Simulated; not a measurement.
# AlN: one change and its effect

System: AlN (I4/mmm, 2 atoms in the cell).
Method of run 1: DFT r2SCAN, scalar-relativistic, plane waves, PAW, no spin polarisation.

The structure derives from a Materials Project entry. Text and figures count atoms from 1; the logs count them from 0 in places.

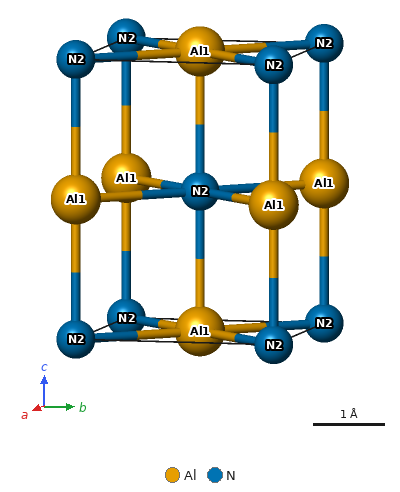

Figure 1. The structure as given in the input (ball-and-stick view of the cell 2 times as large as that of the calculation, set on its symmetry axes, seen slightly off an axis; atoms are numbered from 1 in the order of the input). An atom can appear more than once, as a periodic image.

## The input, run 1
```yaml
crystal:
  lattice:
    - [0.0, 2.034518, 1.98365505]
    - [2.034518, 0.0, 1.98365505]
    - [2.034518, 2.034518, 0.0]
  atoms:
    - { symbol: Al, position: [0.5, 0.5, 0.5] }
    - { symbol: "N", position: [0.0, 0.0, 0.0] }
basis:
  ecutwfc: 500
kpoints:
  mp_grid: { grid: [10, 10, 10] }
hamiltonian:
  xc: r2scan
scf:
  occupations: { method: gaussian, width: 0.05 }
output:
  forces: true
  stress: true
  eigenvalues: true
```

Command:
```bash
dft run input.yaml --threads 1 --pin off --max-ram 1228MiB --backend cpu --events-out ev --progress --plain --runs-dir out
```

Hardware: 1 thread of Intel Xeon (Granite Rapids), 144 GiB of memory available, shared host.

## Output, shortened to warnings, some set-up lines, iterations and results (run 1)
```
Basis set: ecut = 500 eV, 411 PW (Γ), exchange–correlation on 96×96×96 points (64 copies of the dense FFT grid, shifted against one another)
Symmetry: 16 space group operations
k-points: 102 of 1000
Initial density: superposition of atomic densities (neutral atoms: chi_scale 0, normalization atom), corrected by the library's trained network
[...]
SCF iter   1: F=—  HF=-928.008132 eV  |F-HF|=—  |Δ(HF+E_count)|=         —  Δρ=7.45e-3  dr2=9.16e-3  dr2_τ=1.69e-1  ethr=1.77e-3  ⟨swp⟩=4.8  Hψ=5753  notcnv=0
SCF iter   2: F=—  HF=-928.141485 eV  |F-HF|=—  |Δ(HF+E_count)|=   1.33e-1  Δρ=5.45e-3  dr2=3.01e-3  dr2_τ=9.36e-5  ethr=1.14e-4  ⟨swp⟩=2.6  Hψ=2518  notcnv=0
SCF iter   3: F=—  HF=-928.142001 eV  |F-HF|=—  |Δ(HF+E_count)|=   5.15e-4  Δρ=1.24e-3  dr2=2.65e-4  dr2_τ=1.03e-5  ethr=3.77e-5  ⟨swp⟩=2.0  Hψ=1594  notcnv=0
SCF iter   4: F=—  HF=-928.142017 eV  |F-HF|=—  |Δ(HF+E_count)|=   1.62e-5  Δρ=3.79e-4  dr2=2.58e-5  dr2_τ=3.50e-6  ethr=3.31e-6  ⟨swp⟩=2.0  Hψ=1218  notcnv=0
SCF iter   5: F=—  HF=-928.142015 eV  |F-HF|=—  |Δ(HF+E_count)|=   2.26e-6  Δρ=9.42e-5  dr2=1.57e-6  dr2_τ=2.41e-8  ethr=3.22e-7  ⟨swp⟩=2.3  Hψ=1185  notcnv=0
SCF iter   6: F=-928.142014 eV  HF=-928.142014 eV  |F-HF|=2.99e-8  |Δ(HF+E_count)|=   9.12e-8  Δρ=1.95e-5  dr2=6.67e-8  dr2_τ=7.74e-10  ethr=1.25e-9  ⟨swp⟩=3.1  Hψ=3930  …
SCF 1 converged in 6 iterations: F = -928.142014 eV  dr2 = 6.67e-8
SCF converged after 6 iterations
Free energy (F): -928.142014 eV
Harris-Foulkes:  -928.142014 eV  (|F-HF|=2.99e-8)
Internal energy: -928.142014 eV  (E = F + TS)
E sigma→0 (E₀):  -928.142014 eV
Fermi energy:    13.856483 eV
--- Per-component energies (eV) ---
  E_band       = 35.600402
  E_kinetic    = 164.495723
  E_local      = -169.528959  (includes V_loc(G=0)·N_el)
  E_nonlocal   = 53.095551
  E_hartree    = 62.824596
  E_xc         = -100.320557
  E_vxc        = -121.296274  (∫ρ·V_xc dr)
  E_paw        = -602.184992  (= ΣΔE_a)
  E_vpaw       = -23.271851  (= ΣTr[D̂ρ^β])
  E_aug_tail   = 0.000019  (compensation charges beyond the density's cutoff)
  E_vtau       = 6.460680  (kinetic-family band-sum trace: ∫τ·v_τ [+ j·A + Jᵃ·Aᵃ] dr)
  E_ewald      = -336.433722
  E_core_change = -0.089673  (= ΣΔE_core)
  E_smearing   = -0.000000  (= −TS)
  E_closure    = -0.000000  (closes the sum)
  Σ components = -928.142014   (vs F -928.142014, Δ=0.00e0)
--- Forces (eV/Å), atoms counted from 1 ---
  atom   1  Al     0.00000000    -0.00000000     0.00000000
  atom   2  N     -0.00000000     0.00000000    -0.00000000
  max |Σ_I F_I| component: 1.58e-30 eV/Å
--- Stress (GPa, compression-positive) ---
       -1.629276       0.000000       0.000000
        0.000000      -1.629276       0.000000
        0.000000       0.000000       6.042886
  P = ⅓ Tr σ = 0.9281 GPa (9.281 kbar)
```

Run 2 used a changed input.

## The two runs side by side

| quantity | run 1 | run 2 |
| --- | --- | --- |
| outcome | converged | converged |
| free energy per atom (eV) | −464.0710 | −464.2097 |
| gap on the mesh (eV) | 5.34 | 5.34 |
| pressure (GPa) | 0.93 | −1.50 |
| largest force (eV/Å) | 0.000 | 0.000 |
| SCF iterations | 6 | 6 |
| irreducible k-points | 102 | 102 |
| plane waves at Γ | 411 | 411 |
| wall time (shared host) | 2 s | 2 s |

What was changed in the input?

The change (lines with − go, lines with + come):
```diff
+  dispersion: d4
```

The total energies belong to different models, so their difference says nothing on which is more stable or more accurate. The pressure goes from 0.93 to −1.50 GPa. The dispersion correction adds attraction between all atoms, which pulls the cell inwards and lowers the pressure. The number of SCF iterations is the same.

## Output, shortened to warnings, some set-up lines, iterations and results (run 2)
```
Basis set: ecut = 500 eV, 411 PW (Γ), exchange–correlation on 96×96×96 points (64 copies of the dense FFT grid, shifted against one another)
Symmetry: 16 space group operations
k-points: 102 of 1000
Initial density: superposition of atomic densities (neutral atoms: chi_scale 0, normalization atom), corrected by the library's trained network
[...]
SCF iter   1: F=—  HF=-928.285426 eV  |F-HF|=—  |Δ(HF+E_count)|=         —  Δρ=7.45e-3  dr2=9.16e-3  dr2_τ=1.69e-1  ethr=1.77e-3  ⟨swp⟩=4.8  Hψ=5753  notcnv=0
SCF iter   2: F=—  HF=-928.418779 eV  |F-HF|=—  |Δ(HF+E_count)|=   1.33e-1  Δρ=5.45e-3  dr2=3.01e-3  dr2_τ=9.36e-5  ethr=1.14e-4  ⟨swp⟩=2.6  Hψ=2518  notcnv=0
SCF iter   3: F=—  HF=-928.419294 eV  |F-HF|=—  |Δ(HF+E_count)|=   5.15e-4  Δρ=1.24e-3  dr2=2.65e-4  dr2_τ=1.03e-5  ethr=3.77e-5  ⟨swp⟩=2.0  Hψ=1594  notcnv=0
SCF iter   4: F=—  HF=-928.419311 eV  |F-HF|=—  |Δ(HF+E_count)|=   1.62e-5  Δρ=3.79e-4  dr2=2.58e-5  dr2_τ=3.50e-6  ethr=3.31e-6  ⟨swp⟩=2.0  Hψ=1218  notcnv=0
SCF iter   5: F=—  HF=-928.419308 eV  |F-HF|=—  |Δ(HF+E_count)|=   2.26e-6  Δρ=9.42e-5  dr2=1.57e-6  dr2_τ=2.41e-8  ethr=3.22e-7  ⟨swp⟩=2.3  Hψ=1185  notcnv=0
SCF iter   6: F=-928.419308 eV  HF=-928.419308 eV  |F-HF|=2.99e-8  |Δ(HF+E_count)|=   9.12e-8  Δρ=1.95e-5  dr2=6.67e-8  dr2_τ=7.74e-10  ethr=1.25e-9  ⟨swp⟩=3.1  Hψ=3930  …
SCF 1 converged in 6 iterations: F = -928.419308 eV  dr2 = 6.67e-8
SCF converged after 6 iterations
Free energy (F): -928.419308 eV
Harris-Foulkes:  -928.419308 eV  (|F-HF|=2.99e-8)
Internal energy: -928.419308 eV  (E = F + TS)
E sigma→0 (E₀):  -928.419308 eV
Fermi energy:    13.856483 eV
--- Per-component energies (eV) ---
  E_band       = 35.600402
  E_kinetic    = 164.495723
  E_local      = -169.528959  (includes V_loc(G=0)·N_el)
  E_nonlocal   = 53.095551
  E_hartree    = 62.824596
  E_xc         = -100.320557
  E_vxc        = -121.296274  (∫ρ·V_xc dr)
  E_paw        = -602.184992  (= ΣΔE_a)
  E_vpaw       = -23.271851  (= ΣTr[D̂ρ^β])
  E_aug_tail   = 0.000019  (compensation charges beyond the density's cutoff)
  E_vtau       = 6.460680  (kinetic-family band-sum trace: ∫τ·v_τ [+ j·A + Jᵃ·Aᵃ] dr)
  E_ewald      = -336.433722
  E_disp       = -0.277294  (pairwise vdW)
  E_core_change = -0.089673  (= ΣΔE_core)
  E_smearing   = -0.000000  (= −TS)
  E_closure    = -0.000000  (closes the sum)
  Σ components = -928.419308   (vs F -928.419308, Δ=0.00e0)
--- Forces (eV/Å), atoms counted from 1 ---
  atom   1  Al     0.00000000    -0.00000000    -0.00000000
  atom   2  N     -0.00000000     0.00000000     0.00000000
  max |Σ_I F_I| component: 1.58e-30 eV/Å
--- Stress (GPa, compression-positive) ---
       -4.050544       0.000000       0.000000
        0.000000      -4.050544       0.000000
        0.000000       0.000000       3.594449
  P = ⅓ Tr σ = -1.5022 GPa (-15.022 kbar)
```
